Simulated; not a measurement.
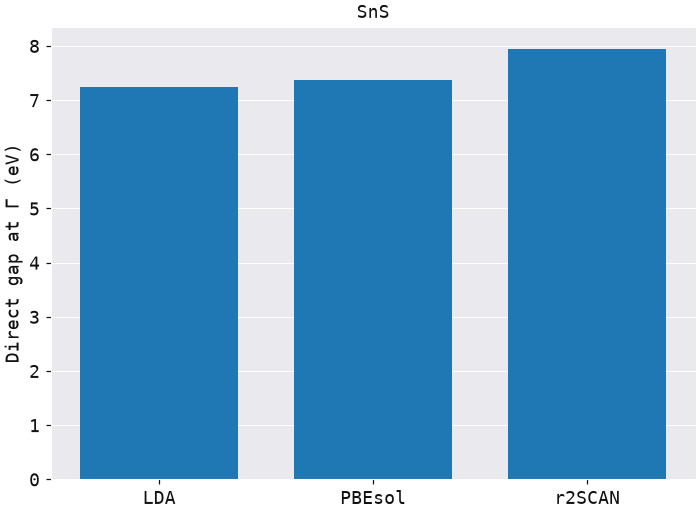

Direct gap at Γ, by several methods on one cell of rocksalt SnS, space group Fm-3m, 2 atoms in the primitive cell; cubic a = 5.800 Å. All runs are without spin-orbit coupling and carry no moments. These aren't the smallest gap: over all its k points LDA has that at 0.70 eV, from the valence top at a point off the named ones to the conduction bottom at a point off the named ones, and its mesh can miss a smaller one.

How do the methods rank at Γ?

From low to high: LDA 7.25, PBEsol 7.37, r2SCAN 7.95 eV.

| method | program | Γ (eV) |
| --- | --- | --- |
| LDA | LAPW | 7.25 |
| PBEsol | LAPW | 7.37 |
| r2SCAN | unnamed code | 7.95 |

Settings. LDA: all-electron LAPW, 9×9×9 k mesh, Fermi-Dirac smearing of 0.03 eV. PBEsol: all-electron LAPW, 9×9×9 k mesh, Fermi-Dirac smearing of 0.03 eV. r2SCAN: built-in PAW set, 9×9×9 k mesh, 500 eV cutoff, Fermi-Dirac smearing of 0.03 eV.

The runs come from different bases, which adds differences of its own. Spin-orbit coupling is left out, which matters for Sn. LDA, GGA and most meta-GGA functionals understate gaps. The usual form of SnS is layered orthorhombic. r2SCAN: the PAW data sets were made with another functional.

Cost: 3 timed runs behind this (inputs of 2 atoms) took 5.8 to 8.8 s of wall time each, on one thread of Arm Neoverse V1 (where recorded). Launch command of the longest: `dft run input.yaml --threads 1 --pin off --max-ram 2048MiB --backend cpu --events-out ev --progress --plain --runs-dir out`. Some hosts were shared, so the times are rough. The program was a development build.
